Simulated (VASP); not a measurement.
```
CELL_PARAMETERS angstrom
7.29800 0.00000 0.00000
-3.64900 6.32025 0.00000
0.00000 0.00000 3.89900
ATOMIC_POSITIONS crystal
W 0.00000 0.50000 0.00000
W 0.50000 0.50000 0.00000
W 0.50000 0.00000 0.00000
O 0.42400 0.21200 0.00000
O 0.21200 0.78800 0.00000
O 0.78800 0.57600 0.00000
O 0.57600 0.78800 0.00000
O 0.78800 0.21200 0.00000
O 0.21200 0.42400 0.00000
O 0.00000 0.50000 0.50000
O 0.50000 0.50000 0.50000
O 0.50000 0.00000 0.50000
```

Space group P6/mmm.

Theory: Kohn-Sham DFT of a periodic cell, PBEsol, VASP PAW PBE potentials, recommended (VASP).

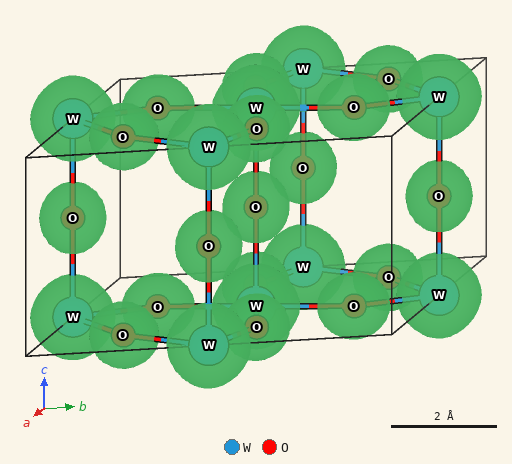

WO₃. Isosurface of the valence charge density (pseudo) at 1.5 e/Å³ (green), seen slightly off an axis. Sticks mark near contacts.

In a PAW calculation such maps are meaningful between the atoms, not at the nuclei.

**Which contacts does the surface bridge?**

At this value the density breaks into separate islands; it holds about 60 % of the electrons treated as valence. It bridges none of the near contacts. It is pinched off along the shortest W–O (1.89 Å) and W–O (1.95 Å) contacts. On the grid the lowest density along these lines, outside the cores, is 1.1 e/Å³ (W–O, 1.89 Å) and 0.97 e/Å³ (W–O, 1.95 Å).

**Does the calculation give a band gap?**

It is gapped, with a Kohn–Sham gap of 0.62 eV at the computed k-points, an upper bound to the gap of this method.

Time and hardware: the VASP run behind this (12 atoms in its input) took 63 s of wall time on one MPI rank of Intel Xeon 6975P-C (Granite Rapids). Launch command: `mpirun -np 1 vasp_std > vasp.out`. The host was shared with other jobs, which can slow a run.
